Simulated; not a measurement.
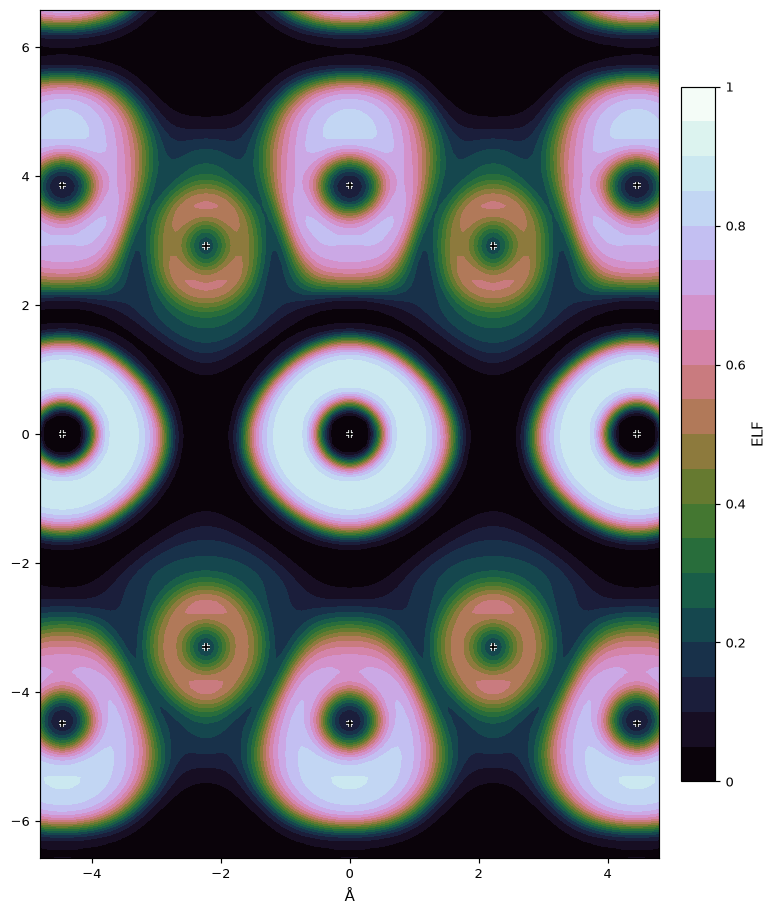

The ELF on a plane through atoms (crosses mark nuclei in the plane).

Method: DFT, r2SCAN+rVV10, plane waves, PAW.

Candidates:
A. WS₂, a = 3.17 Å, b = 3.17 Å, c = 34.21 Å, α = 90.00°, β = 90.00°, γ = 120.00°. Space group P-3m1; a cell that goes back to a database of computed crystals (as listed there, or changed since), not necessarily the ambient phase; started from the database structure prototype, which need not be the ambient phase.
B. Cs₂Pd₃Se₄, a = 4.46 Å, b = 4.46 Å, c = 12.44 Å, α = 90.00°, β = 90.00°, γ = 90.00°. Space group P-4m2; a cell that goes back to a database of computed crystals (as listed there, or changed since), not necessarily the ambient phase; started from the Pr2Ni3P4-115 prototype, which need not be the ambient phase.
C. InGa₃N₄, a = 4.62 Å, b = 4.62 Å, c = 9.18 Å, α = 90.00°, β = 90.00°, γ = 90.00°. Space group I-42m; a cell that goes back to a database of computed crystals (as listed there, or changed since), not necessarily the ambient phase; started from the VAg3O4-121 prototype, which need not be the ambient phase.

Which system is this?

Candidate B: Cs₂Pd₃Se₄ on the (010) plane of the conventional cell, which holds Cs, Pd and Se. Pd–Se (2.42 Å): the ELF is about 0.40 at the midpoint. Pd–Se (2.52 Å): the ELF is about 0.35 at the midpoint and 0.20 at its lowest between the atoms.

Wall times: r2SCAN+rVV10 single point (8 atoms), 27 s; r2SCAN+rVV10 relaxation (2 runs, 9 to 12 atoms), 2.2 to 3.6 min each. They ran on 4 threads of Arm Neoverse V1. Launch command: `dft run input.yaml --threads 4 --pin off --max-ram 4608MiB --backend cpu --events-out ev --progress --plain --runs-dir out`. The times give a sense of scale, and aren't a controlled comparison. The hosts were shared with other jobs. The program was a development build.
